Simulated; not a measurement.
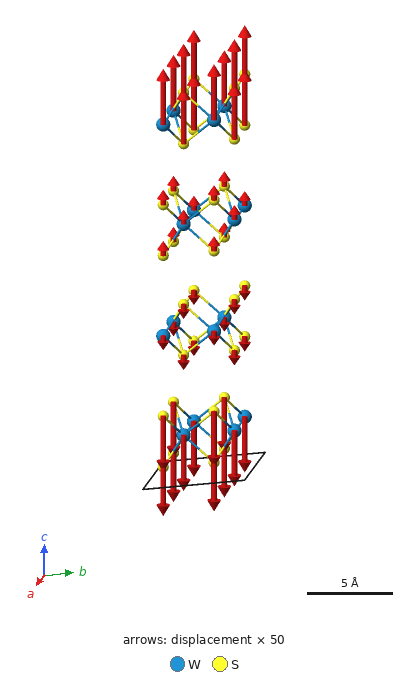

A relaxation of solid WS₂ (set up in P-3m1). The starting structure is drawn; red arrows show the displacements, magnified 50 times.

Style: ball-and-stick. Shown: the 2 × 2 repeat of the cell, outlined in the plane, without the vacuum, slightly off an axis.

These are results of DFT r2SCAN, scalar-relativistic, plane waves, PAW, not measurements.

Input
```yaml
crystal:
  lattice:
    - [3.1831225544, 0.0, 0.0]
    - [-1.5915612772, 2.7566649955, 0.0]
    - [0.0, 0.0, 35.1805582101]
  atoms:
    - { symbol: W, position: [0.66666667, 0.33333333, 0.40768339] }
    - { symbol: W, position: [0.66666667, 0.33333333, 0.7766] }
    - { symbol: W, position: [0.33333333, 0.66666667, 0.2234] }
    - { symbol: W, position: [0.33333333, 0.66666667, 0.59231661] }
    - { symbol: S, position: [0.66666667, 0.33333333, 0.17885036] }
    - { symbol: S, position: [0.66666667, 0.33333333, 0.54797631] }
    - { symbol: S, position: [0.33333333, 0.66666667, 0.36337893] }
    - { symbol: S, position: [0.33333333, 0.66666667, 0.73225816] }
    - { symbol: S, position: [0.66666667, 0.33333333, 0.26774184] }
    - { symbol: S, position: [0.66666667, 0.33333333, 0.63662107] }
    - { symbol: S, position: [0.33333333, 0.66666667, 0.45202369] }
    - { symbol: S, position: [0.33333333, 0.66666667, 0.82114964] }
basis:
  ecutwfc: 500
kpoints:
  mp_grid: { grid: [12, 12, 1] }
hamiltonian:
  xc: r2scan
scf:
  occupations: { method: gaussian, width: 0.02 }
output:
  forces: true
  stress: true
  eigenvalues: true
  write_density: true
  write_potential: true
  elf: true
  volumetric_format: npy
relax:
  adjacent_minimum: "off"
  f_tol: 0.005
  max_steps: 80
  cell: { stress_tol: 0.05 }
```

Command:
```bash
dft run input.yaml --threads 2 --pin off --max-ram 5120MiB --backend cpu --events-out ev --progress --plain --runs-dir out
```

Question: What did the optimiser do to the structure, and how much energy did it gain?

Answer: The energy falls by 0.2 meV per atom in 3 accepted moves (4 points after the start). The largest force component goes from 0.17 to 0.0032 eV/Å. At 1 point the geometry stayed and the basis and grid were re-selected for the new cell (energy shift of less than 0.05 meV per atom at most each time). The largest moves relative to the structure's centre, 0.069 Å, are those of W2, W3, S8 and S9. S8 goes along the normal (+c). By element the largest moves are S 0.069 Å, W 0.068 Å. In the plane the drawn cell goes a 6.366 → 6.363 Å (0.0 %), b 6.366 → 6.363 Å (0.0 %). Some distances before and after: W2–S12 2.415 → 2.409 Å. The space group stays P-3m1 (No. 164).

Limits of the set-up: without a dispersion correction the spacing of layers or molecules that only dispersion holds together is unreliable.

Cost: a run of the r2SCAN cell relaxation behind this (12 atoms in its input) took 2.5 min on 2 threads of Intel Xeon Platinum 8175M (Skylake/Cascade Lake), with a peak memory of 1.5 GiB. The host was shared, and the program was a development build.
